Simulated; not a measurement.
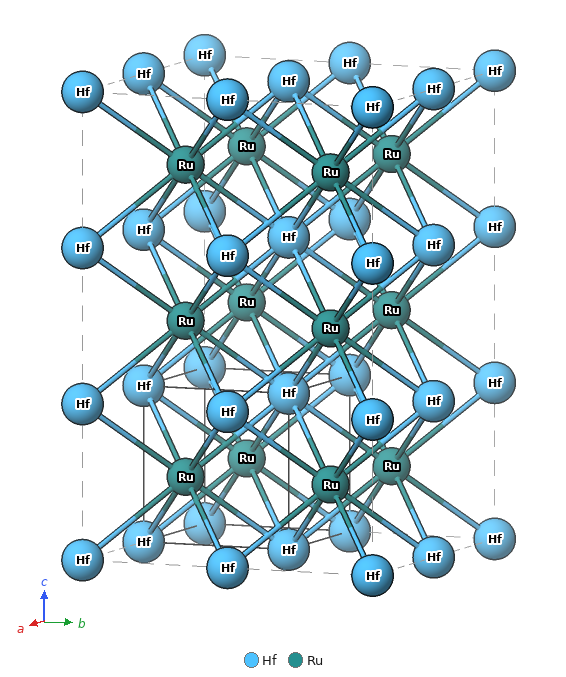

Shown here is a ball-and-stick view of the crystal, taken slightly off an axis. The conventional unit cell (solid box) is repeated to 2×2×3 cells.

Notes on the structure:

The formula is HfRu. The structure has Pm-3m (No. 221) symmetry and a primitive cubic lattice. The arrangement is known as caesium chloride (CsCl, B2) type. Cell content: 1 Hf, 1 Ru, that is 1 formula unit. About every Hf there are eight Ru in a cubic arrangement. Each Ru has eight Hf in a cubic arrangement. Some metal-metal contacts may not be counted. The bonds build a three-dimensional framework.

It goes back to a structure as deposited in the Crystallography Open Database. Earlier steps of the study may have refined or changed the cell and positions. An electronic-structure calculation with the program was run on it.

Time and hardware: the run behind this (2 atoms in its input) took 31 s on one thread of Arm Neoverse V2, with a peak memory of 0.46 GiB. The host was shared, and the program was a development build.
